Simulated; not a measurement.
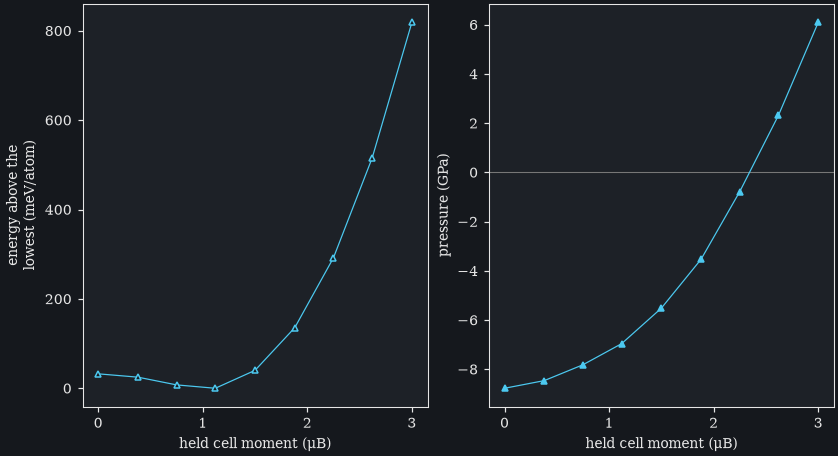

The figure shows the energy above the lowest and pressure against held cell moment for NiPt, space group R-3m (No. 166).

Cell as given: a = 4.509 Å, b = 4.509 Å, c = 4.509 Å, α = 34.94°, β = 34.94°, γ = 34.94°; 2 atoms.

Computed with an electronic-structure code: fixed-spin-moment curve at fixed atoms: the total collinear moment of the cell is held, energies count from the lowest point of the curve, pressure is positive in compression; plane-wave DFT of a periodic cell. Level: PBEsol, collinear spin.

- cell charge: 0 e
- exact exchange fraction: 0
- potentials: PAW default
- wave cutoff: 420 eV
- k mesh: 18x18x18
- k shift: none
- occupation rule: Gaussian
- occupation width: 0.1 eV

Where does the curve of the energy above the lowest have its lowest point?

The lowest computed point is at held cell moment 1.12 μB (0 meV/atom).

How does the pressure vary with held cell moment?

It rises from −8.8 GPa at held cell moment 0.00 μB to 6.1 GPa at 3.00 μB, and changes sign near 2.34 μB.

Keep in mind: one run started without moments.

Cost: 9 timed runs behind this (PBEsol single point; inputs of 2 atoms) needed 32 to 68 s of wall time each (median 58 s), on one thread of Arm Neoverse V2. The hosts were shared, so the times are rough. The program was a development build.
